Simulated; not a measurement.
**PrSb: density, localisation and related maps**

Input

```
crystal:
  lattice:
    - [4.0868872849, 0.0, 0.0]
    - [0.0, 4.0868872849, 0.0]
    - [0.0, 0.0, 3.4175563415]
  atoms:
    - { symbol: Pr, position: [0.0, 0.0, 0.0], spin: 2.0 }
    - { symbol: Sb, position: [0.5, 0.5, 0.5] }
hamiltonian:
  xc: pbe
  pseudopotentials: { kind: paw }
magnetization:
  spin_polarized: true
kpoints:
  mp_grid: { grid: [7, 7, 8] }
scf:
  occupations: { method: fermi_dirac, width: 0.05 }
output:
  forces: true
  stress: true
  eigenvalues: true
  write_density: true
  write_potential: true
  elf: true
  volumetric_format: npy
```

Command:

```sh
dft run input.yaml --threads 2 --pin off --max-ram 5120MiB --backend cpu --events-out ev --progress --plain --runs-dir out
```

Below, planes, directions and counts refer to the conventional cell (a = 4.09 Å, b = 4.09 Å, c = 3.42 Å, α = 90.00°, β = 90.00°, γ = 90.00°).

Space group P4/mmm; a structure from a database of computed crystals, not necessarily the ambient phase; the SCF solution may not be the lowest one; no Hubbard U on the f states and no spin–orbit coupling; the program warned that a lower state may break the symmetry and an open shell was started evenly filled; spin-polarised.

These are results of an electronic-structure code, Kohn-Sham DFT of a periodic cell, PBE, built-in PAW, not measurements.

Core electrons are frozen (PAW), and the valence fields are smoothed inside the atomic spheres.

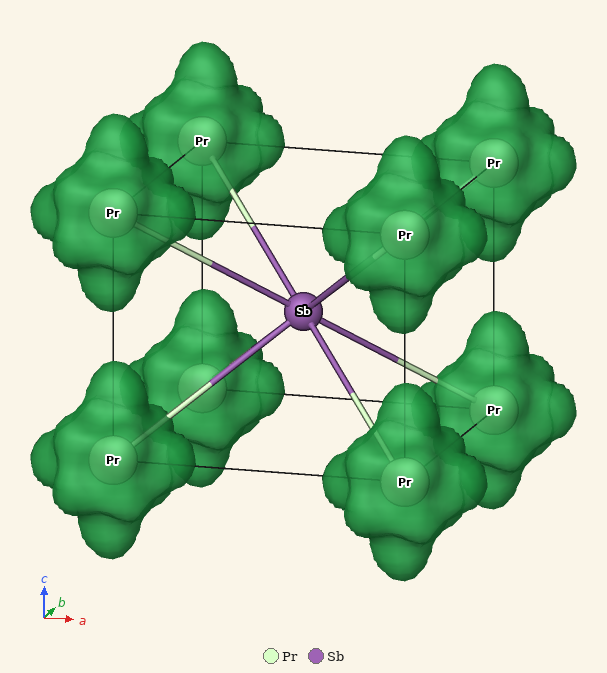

Figure 1. Isosurface of the magnetisation density (up minus down) at +0.1 e/Å³ (green), seen slightly off an axis. Sticks mark near contacts.

> Describe the spin distribution.

The spin density sits on Pr: +2.4 μB in one cell of 2 atoms, with smaller moments on Sb (up to −0.07 μB): parallel moments, as they must be, since the calculation's own cell holds one magnetic site. The cell of the calculation (2 atoms) carries 2.5 μB of net spin moment.

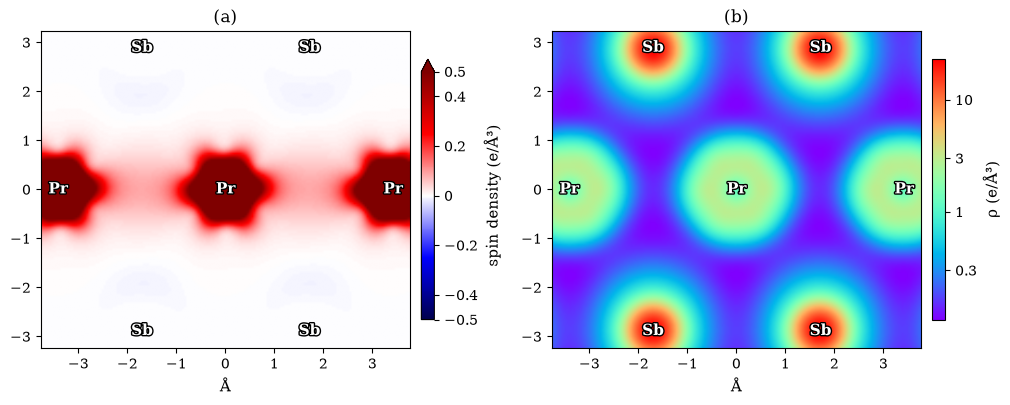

Figure 2. (a) spin density; (b) valence charge density (pseudo) on the (110) plane of the conventional cell.

> Describe what can be read from this map.

- The section cuts through Pr and Sb sites.
- Pr–Sb (3.36 Å): ρ is about 0.16 e/Å³ halfway.
- Between the atoms the lowest density in this plane is 0.11 e/Å³.

Run time: the PBE single point behind this (2 atoms in its input) took 63 s on 2 threads of Arm Neoverse V1, with a peak memory of 0.56 GiB. The host was shared, so the time is rough. The program was a development build.
